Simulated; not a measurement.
# Geometry relaxation of Ti18H (part 1 of 3)

System: Ti18H (defect cell, 19 atoms in the cell).
Method: DFT PBE, scalar-relativistic, plane waves, PAW, no spin polarisation.

The structure derives from a Materials Project entry. It belongs to a series of runs on one base structure; here: H interstitial, charge +0, atoms relaxed. Figures and captions count atoms from 1; the log counts them from 0 in places.

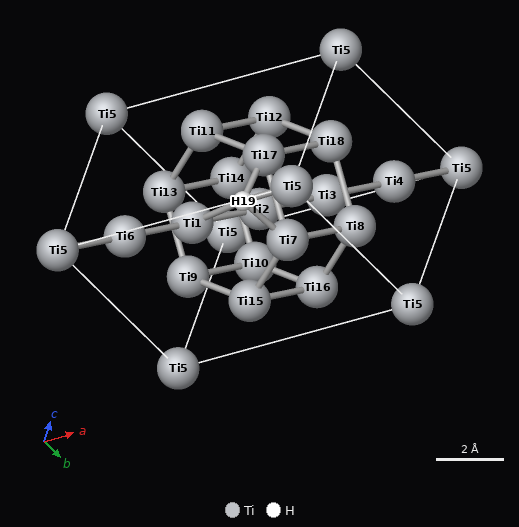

Fig. 1: The structure as given in the input (ball-and-stick view of the cell of the calculation, seen at an oblique angle; atoms are numbered from 1 in the order of the input).

**Input file**
```yaml
crystal:
  lattice:
    - [2.2897681504, -3.9659947741, 5.6643452958]
    - [2.2897681504, 3.9659947741, 5.6643452958]
    - [-4.5795363009, 0.0, 5.6643452958]
  atoms:
    - { symbol: Ti, position: [0.3333333333, 0.3333333333, 0.3333333333] }
    - { symbol: Ti, position: [0.5, 0.5, 0.5] }
    - { symbol: Ti, position: [0.6666666667, 0.6666666667, 0.6666666667] }
    - { symbol: Ti, position: [0.8333333333, 0.8333333333, 0.8333333333] }
    - { symbol: Ti, position: [1.0, 0.0, 0.0] }
    - { symbol: Ti, position: [0.1666666667, 0.1666666667, 0.1666666667] }
    - { symbol: Ti, position: [0.75, 0.4166666667, 0.0833333333] }
    - { symbol: Ti, position: [0.9166666667, 0.5833333333, 0.25] }
    - { symbol: Ti, position: [0.0833333333, 0.75, 0.4166666667] }
    - { symbol: Ti, position: [0.25, 0.9166666667, 0.5833333333] }
    - { symbol: Ti, position: [0.4166666667, 0.0833333333, 0.75] }
    - { symbol: Ti, position: [0.5833333333, 0.25, 0.9166666667] }
    - { symbol: Ti, position: [0.0833333333, 0.4166666667, 0.75] }
    - { symbol: Ti, position: [0.25, 0.5833333333, 0.9166666667] }
    - { symbol: Ti, position: [0.4166666667, 0.75, 0.0833333333] }
    - { symbol: Ti, position: [0.5833333333, 0.9166666667, 0.25] }
    - { symbol: Ti, position: [0.75, 0.0833333333, 0.4166666667] }
    - { symbol: Ti, position: [0.9166666667, 0.25, 0.5833333333] }
    - { symbol: H, position: [0.6830224306, 0.1440746869, 0.163413805] }
basis:
  ecutwfc: 420
  xc_grid: 2
kpoints:
  mp_grid: { grid: [4, 4, 4], shift: [0.5, 0.5, 0.5] }
hamiltonian:
  xc: pbe
scf:
  occupations: { method: gaussian, width: 0.1 }
output:
  forces: true
  stress: false
  eigenvalues: true
  write_density: true
  write_potential: true
  elf: true
  volumetric_format: npy
relax:
  adjacent_minimum: "off"
  f_tol: 0.02
  max_steps: 60
```

Command:
```bash
dft run input.yaml --threads 4 --pin off --max-ram 10240MiB --backend cpu --events-out ev --progress --plain --runs-dir out
```

**Log**
```
Engine: dft, x86_64-unknown-linux-gnu
Pseudopotentials: kind: paw
Pseudopotential: Ti, paw, valence charge 12, recommended cutoff 420 eV (normal), Ti.paw
Pseudopotential: H, paw, valence charge 1, recommended cutoff 420 eV (normal), H.paw
Functional definition: PBE
  parameter kappa = 0.804
  parameter beta = 0.06672455060314922
  exchange = pbe_x(kappa = kappa, mu = beta*pi^2/3)
  correlation = pbe_c(beta = beta)
Crystal: 19 atoms, lattice volume = 308.635 Å³
Basis set: ecut = 420 eV, 6025 PW (Γ), exchange–correlation on 100×100×100 points (8 copies of the dense FFT grid, shifted against one another)
Bands: 131, of which v1, the nominal top of the filled ones, is band 109 counted from 1 (108 counted from 0)
Symmetry: 1 space group operations
Space group: P1 (ITA 1), of the structure as read, at distance tolerance 6.8e-5 Å
k-points: 32 of 64 (time reversal used)
Non-local potential: Ti, projectors of the file, l = 0: 3, l = 1: 2, l = 2: 3, l = 3: 1
Non-local potential: H, projectors of the file, l = 0: 2, l = 1: 1
PAW form: soft (Blöchl's): semilocal exchange-correlation on the pseudo side does not see the compensation charge
PAW one-centre angular grid: Ti, 590 points (default); XC on 64 Gauss nodes
PAW one-centre angular grid: H, 110 points (default); XC on 64 Gauss nodes
Initial density: superposition of atomic densities (neutral atoms: chi_scale 0, normalization atom), corrected by the library's trained network
Initial wavefunctions: pseudopotential atomic-orbital guess
Functional: x = pbe(κ = 0.804, μ = 0.2195149727645171), c = pbe(β = 0.06672455060314922)
SCF iter   1: F=—  HF=-45010.473776 eV  |F-HF|=—  |Δ(HF+E_count)|=         —  Δρ=1.05e-2  dr2=5.23e-1  ethr=1.77e-3  ⟨swp⟩=7.3  Hψ=16870  notcnv=0
preconditioner: auto → Kerker (q_TF=auto, 2.573 Å⁻¹)  [metal: Δε(μ)=0.008 eV  Ē_g=2.535 eV  σ=0.100 eV  W_gap=0.05  n_scr=88 (ndim 8)  ℏωp=18.1 eV  f_vac=0.000  D(μ)=17.29/eV (n_scr^D=172)]
SCF iter   2: F=—  HF=-45010.414239 eV  |F-HF|=—  |Δ(HF+E_count)|=   5.95e-2  Δρ=4.74e-3  dr2=1.05e-1  ethr=2.41e-4  ⟨swp⟩=2.0  Hψ=5013  notcnv=0  defer=31
SCF iter   3: F=—  HF=-45010.398539 eV  |F-HF|=—  |Δ(HF+E_count)|=   1.57e-2  Δρ=9.91e-4  dr2=3.92e-3  ethr=4.82e-5  ⟨swp⟩=2.0  Hψ=5106  notcnv=0  defer=31
SCF iter   4: F=—  HF=-45010.397821 eV  |F-HF|=—  |Δ(HF+E_count)|=   7.18e-4  Δρ=2.66e-4  dr2=3.15e-4  ethr=1.81e-6  ⟨swp⟩=2.0  Hψ=5411  notcnv=0  defer=246
SCF iter   5: F=—  HF=-45010.397789 eV  |F-HF|=—  |Δ(HF+E_count)|=   3.19e-5  Δρ=6.17e-5  dr2=1.21e-5  ethr=1.45e-7  ⟨swp⟩=2.0  Hψ=5148  notcnv=0  defer=246
SCF iter   6: F=-45010.397789 eV  HF=-45010.397789 eV  |F-HF|=4.67e-7  |Δ(HF+E_count)|=   4.98e-7  Δρ=1.50e-5  dr2=8.21e-7  ethr=4.61e-9  ⟨swp⟩=14.9  Hψ=32679  notcnv=0
SCF 1 converged in 6 iterations: F = -45010.397789 eV  dr2 = 8.21e-7
  greatest PAW one-centre occupation: 0.999 electrons in one spin orbital (limit 2), on the Ti atom at site 2 (counted from 0), in its partial waves of l = 0
relax step   1: F+E_penalty+E_count = -45010.39778891 eV  Δ(F+E_penalty+E_count) = +0.000e0 eV  max|allowed force component| = 5.959e-1 eV/Å  Δτ_max = 0.0000 Å  (6 SCF iters, dr2 threshold 1.00e-5 eV, accepted)
Initial density: handed on by an earlier stage of this run
Initial wavefunctions: those handed on with the density
iter 1 solved again at ethr=1.20e-3 eV; its pass at ethr=3.10e-3 eV (dr2=2.60e0 eV) is discarded
SCF iter   1: F=—  HF=-45010.629774 eV  |F-HF|=—  |Δ(HF+E_count)|=         —  Δρ=1.48e-2  dr2=2.54e0  ethr=1.20e-3  ⟨swp⟩=1.1  Hψ=13066  notcnv=0  defer=243
preconditioner: auto → Kerker (q_TF=auto, 2.573 Å⁻¹)  [metal: Δε(μ)=0.007 eV  Ē_g=2.513 eV  σ=0.100 eV  W_gap=0.04  n_scr=88 (ndim 8)  ℏωp=18.1 eV  f_vac=0.000  D(μ)=18.01/eV (n_scr^D=172)]
SCF iter   2: F=—  HF=-45010.487623 eV  |F-HF|=—  |Δ(HF+E_count)|=   1.42e-1  Δρ=5.68e-3  dr2=4.74e-1  ethr=1.17e-3  ⟨swp⟩=2.1  Hψ=4318  notcnv=0  defer=243
SCF iter   3: F=—  HF=-45010.444608 eV  |F-HF|=—  |Δ(HF+E_count)|=   4.30e-2  Δρ=1.66e-3  dr2=1.94e-2  ethr=2.18e-4  ⟨swp⟩=1.7  Hψ=4819  notcnv=0  defer=263
SCF iter   4: F=—  HF=-45010.441015 eV  |F-HF|=—  |Δ(HF+E_count)|=   3.59e-3  Δρ=3.61e-4  dr2=7.48e-4  ethr=8.94e-6  ⟨swp⟩=2.1  Hψ=5326  notcnv=0  defer=263
SCF iter   5: F=—  HF=-45010.440949 eV  |F-HF|=—  |Δ(HF+E_count)|=   6.64e-5  Δρ=1.12e-4  dr2=6.07e-5  ethr=3.45e-7  ⟨swp⟩=2.0  Hψ=5159  notcnv=0  defer=263
SCF iter   6: F=-45010.440943 eV  HF=-45010.440945 eV  |F-HF|=1.97e-6  |Δ(HF+E_count)|=   3.12e-6  Δρ=3.02e-5  dr2=3.79e-6  ethr=1.02e-8  ⟨swp⟩=16.2  Hψ=36949  notcnv=0
SCF 2 converged in 6 iterations: F = -45010.440943 eV  dr2 = 3.79e-6
relax step   2: F+E_penalty+E_count = -45010.44094347 eV  Δ(F+E_penalty+E_count) = -4.315e-2 eV  max|allowed force component| = 4.651e-1 eV/Å  Δτ_max = 0.1647 Å  (6 SCF iters, dr2 threshold 2.22e-5 eV, accepted)
SCF iter   1: F=—  HF=-45010.528684 eV  |F-HF|=—  |Δ(HF+E_count)|=         —  Δρ=6.08e-3  dr2=4.36e-1  ethr=2.47e-3  ⟨swp⟩=3.1  Hψ=6790  notcnv=0  defer=275
preconditioner: auto → Kerker (q_TF=auto, 2.573 Å⁻¹)  [metal: Δε(μ)=0.010 eV  Ē_g=2.522 eV  σ=0.100 eV  W_gap=0.06  n_scr=88 (ndim 8)  ℏωp=18.1 eV  f_vac=0.000  D(μ)=18.32/eV (n_scr^D=172)]
SCF iter   2: F=—  HF=-45010.507021 eV  |F-HF|=—  |Δ(HF+E_count)|=   2.17e-2  Δρ=2.47e-3  dr2=8.96e-2  ethr=2.01e-4  ⟨swp⟩=1.1  Hψ=4838  notcnv=0  defer=269
SCF iter   3: F=—  HF=-45010.498711 eV  |F-HF|=—  |Δ(HF+E_count)|=   8.31e-3  Δρ=6.59e-4  dr2=2.87e-3  ethr=4.13e-5  ⟨swp⟩=2.0  Hψ=4601  notcnv=0  defer=269
SCF iter   4: F=—  HF=-45010.498004 eV  |F-HF|=—  |Δ(HF+E_count)|=   7.08e-4  Δρ=1.81e-4  dr2=2.50e-4  ethr=1.32e-6  ⟨swp⟩=2.0  Hψ=5140  notcnv=0  defer=269
iter 5 did not close the SCF: its close was put off for the readings that it lacked (scf_convergence_deferred on its scf_iter line)
SCF iter   5: F=-45010.497973 eV  HF=-45010.497977 eV  |F-HF|=4.15e-6  |Δ(HF+E_count)|=   2.67e-5  Δρ=4.74e-5  dr2=8.41e-6  ethr=1.15e-7  ⟨swp⟩=2.0  Hψ=5316  notcnv=0  defer=269
SCF iter   6: F=-45010.497976 eV  HF=-45010.497977 eV  |F-HF|=3.42e-7  |Δ(HF+E_count)|=   2.67e-7  Δρ=1.27e-5  dr2=6.43e-7  ethr=3.87e-9  ⟨swp⟩=13.8  Hψ=30081  notcnv=0
SCF 3 converged in 6 iterations: F = -45010.497976 eV  dr2 = 6.43e-7
relax step   3: F+E_penalty+E_count = -45010.49797630 eV  Δ(F+E_penalty+E_count) = -5.703e-2 eV  max|allowed force component| = 8.374e-2 eV/Å  Δτ_max = 0.0764 Å  (6 SCF iters, dr2 threshold 1.35e-5 eV, accepted)
SCF iter   1: F=—  HF=-45010.506867 eV  |F-HF|=—  |Δ(HF+E_count)|=         —  Δρ=1.87e-3  dr2=1.56e-2  ethr=7.12e-4  ⟨swp⟩=2.0  Hψ=5979  notcnv=0  defer=231
preconditioner: auto → Kerker (q_TF=auto, 2.573 Å⁻¹)  [metal: Δε(μ)=0.008 eV  Ē_g=2.517 eV  σ=0.100 eV  W_gap=0.05  n_scr=88 (ndim 8)  ℏωp=18.1 eV  f_vac=0.000  D(μ)=18.33/eV (n_scr^D=172)]
SCF iter   2: F=—  HF=-45010.505531 eV  |F-HF|=—  |Δ(HF+E_count)|=   1.34e-3  Δρ=1.03e-3  dr2=4.07e-3  ethr=7.18e-6  ⟨swp⟩=2.0  Hψ=5403  notcnv=0  defer=230
SCF iter   3: F=—  HF=-45010.504784 eV  |F-HF|=—  |Δ(HF+E_count)|=   7.47e-4  Δρ=1.76e-4  dr2=1.17e-4  ethr=1.88e-6  ⟨swp⟩=2.0  Hψ=5088  notcnv=0  defer=230
SCF iter   4: F=—  HF=-45010.504640 eV  |F-HF|=—  |Δ(HF+E_count)|=   1.44e-4  Δρ=3.82e-5  dr2=4.96e-6  ethr=5.41e-8  ⟨swp⟩=2.0  Hψ=5111  notcnv=0  defer=230
iter 5 did not close the SCF: its close was put off for the readings that it lacked (scf_convergence_deferred on its scf_iter line)
SCF iter   5: F=-45010.504640 eV  HF=-45010.504640 eV  |F-HF|=5.99e-8  |Δ(HF+E_count)|=   1.87e-7  Δρ=1.19e-5  dr2=3.45e-7  ethr=2.29e-9  ⟨swp⟩=2.1  Hψ=5159  notcnv=0  defer=230
SCF iter   6: F=-45010.504640 eV  HF=-45010.504640 eV  |F-HF|=1.03e-8  |Δ(HF+E_count)|=   3.40e-8  Δρ=2.57e-6  dr2=2.14e-8  ethr=1.59e-10  ⟨swp⟩=11.0  Hψ=26047  notcnv=0
SCF 4 converged in 6 iterations: F = -45010.504640 eV  dr2 = 2.14e-8
relax step   4: F+E_penalty+E_count = -45010.50463987 eV  Δ(F+E_penalty+E_count) = -6.664e-3 eV  max|allowed force component| = 2.992e-2 eV/Å  Δτ_max = 0.0647 Å  (6 SCF iters, dr2 threshold 4.38e-7 eV, accepted)
SCF iter   1: F=—  HF=-45010.506783 eV  |F-HF|=—  |Δ(HF+E_count)|=         —  Δρ=1.36e-3  dr2=1.29e-2  ethr=2.56e-5  ⟨swp⟩=2.0  Hψ=6701  notcnv=0  defer=175
preconditioner: auto → Kerker (q_TF=auto, 2.573 Å⁻¹)  [metal: Δε(μ)=0.007 eV  Ē_g=2.519 eV  σ=0.100 eV  W_gap=0.04  n_scr=88 (ndim 8)  ℏωp=18.1 eV  f_vac=0.000  D(μ)=18.29/eV (n_scr^D=172)]
SCF iter   2: F=—  HF=-45010.505931 eV  |F-HF|=—  |Δ(HF+E_count)|=   8.53e-4  Δρ=6.48e-4  dr2=2.60e-3  ethr=5.95e-6  ⟨swp⟩=1.0  Hψ=4832  notcnv=0  defer=172
SCF iter   3: F=—  HF=-45010.505617 eV  |F-HF|=—  |Δ(HF+E_count)|=   3.14e-4  Δρ=1.36e-4  dr2=7.62e-5  ethr=1.20e-6  ⟨swp⟩=2.0  Hψ=5108  notcnv=0  defer=172
SCF iter   4: F=—  HF=-45010.505486 eV  |F-HF|=—  |Δ(HF+E_count)|=   1.31e-4  Δρ=2.78e-5  dr2=3.92e-6  ethr=3.51e-8  ⟨swp⟩=2.0  Hψ=5381  notcnv=0  defer=172
SCF iter   5: F=—  HF=-45010.505486 eV  |F-HF|=—  |Δ(HF+E_count)|=   2.81e-7  Δρ=8.73e-6  dr2=2.84e-7  ethr=1.81e-9  ⟨swp⟩=2.0  Hψ=5261  notcnv=0  defer=172
SCF iter   6: F=-45010.505486 eV  HF=-45010.505486 eV  |F-HF|=1.08e-8  |Δ(HF+E_count)|=  3.64e-10  Δρ=2.09e-6  dr2=1.73e-8  ethr=4.61e-11  ⟨swp⟩=12.9  Hψ=25841  notcnv=0
SCF 5 converged in 6 iterations: F = -45010.505486 eV  dr2 = 1.73e-8
relax step   5: F+E_penalty+E_count = -45010.50548563 eV  Δ(F+E_penalty+E_count) = -8.458e-4 eV  max|allowed force component| = 2.080e-2 eV/Å  Δτ_max = 0.0329 Å  (6 SCF iters, accepted)
SCF iter   1: F=—  HF=-45010.506000 eV  |F-HF|=—  |Δ(HF+E_count)|=         —  Δρ=5.03e-4  dr2=2.57e-3  ethr=2.87e-6  ⟨swp⟩=2.0  Hψ=6290  notcnv=0
preconditioner: auto → Kerker (q_TF=auto, 2.573 Å⁻¹)  [metal: Δε(μ)=0.007 eV  Ē_g=2.517 eV  σ=0.100 eV  W_gap=0.04  n_scr=88 (ndim 8)  ℏωp=18.1 eV  f_vac=0.000  D(μ)=18.25/eV (n_scr^D=172)]
SCF iter   2: F=—  HF=-45010.505856 eV  |F-HF|=—  |Δ(HF+E_count)|=   1.44e-4  Δρ=1.97e-4  dr2=4.53e-4  ethr=1.19e-6  ⟨swp⟩=1.0  Hψ=4832  notcnv=0
SCF iter   3: F=—  HF=-45010.505825 eV  |F-HF|=—  |Δ(HF+E_count)|=   3.12e-5  Δρ=4.87e-5  dr2=1.31e-5  ethr=2.09e-7  ⟨swp⟩=2.0  Hψ=5108  notcnv=0
SCF iter   4: F=—  HF=-45010.505699 eV  |F-HF|=—  |Δ(HF+E_count)|=   1.25e-4  Δρ=9.88e-6  dr2=7.73e-7  ethr=6.04e-9  ⟨swp⟩=2.0  Hψ=5119  notcnv=0
iter 5 did not close the SCF: its close was put off for the readings that it lacked (scf_convergence_deferred on its scf_iter line)
SCF iter   5: F=-45010.505699 eV  HF=-45010.505699 eV  |F-HF|=1.10e-8  |Δ(HF+E_count)|=   7.75e-8  Δρ=2.67e-6  dr2=2.22e-8  ethr=3.56e-10  ⟨swp⟩=2.0  Hψ=5269  notcnv=0
SCF iter   6: F=-45010.505699 eV  HF=-45010.505699 eV  |F-HF|=1.65e-9  |Δ(HF+E_count)|=  3.64e-11  Δρ=7.45e-7  dr2=2.45e-9  ethr=1.02e-11  ⟨swp⟩=9.4  Hψ=22711  notcnv=0
SCF 6 converged in 6 iterations: F = -45010.505699 eV  dr2 = 2.45e-9
relax step   6: F+E_penalty+E_count = -45010.50569940 eV  Δ(F+E_penalty+E_count) = -2.138e-4 eV  max|allowed force component| = 3.567e-3 eV/Å  Δτ_max = 0.0051 Å  (6 SCF iters, accepted)
```

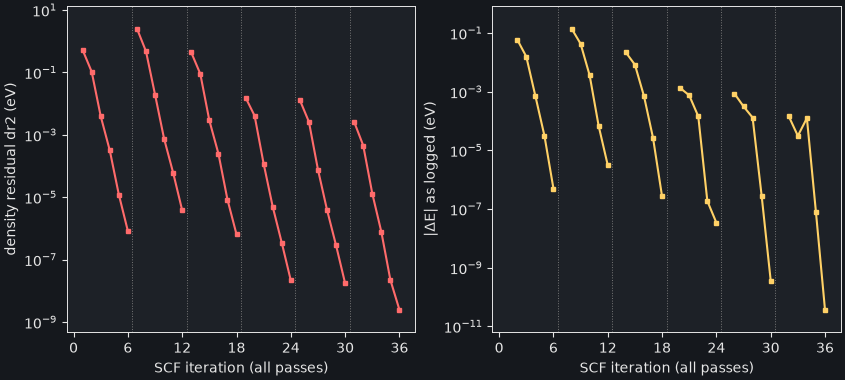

Fig. 2: Convergence of the self-consistent field: density residual dr2 and size of the energy change against the SCF iteration. The dotted lines part the SCF passes of the relaxation: geometry steps, rejected trials and re-solves on a re-selected basis. The 6 passes take 6 iterations each, 36 in all.

Time and hardware: a run of the PBE relaxation behind this (19 atoms in its input) took 4.5 min of wall time on 4 threads of Arm Neoverse V2, with a peak memory of 1.7 GiB. The host was shared, so the time is rough. The program was a development build.
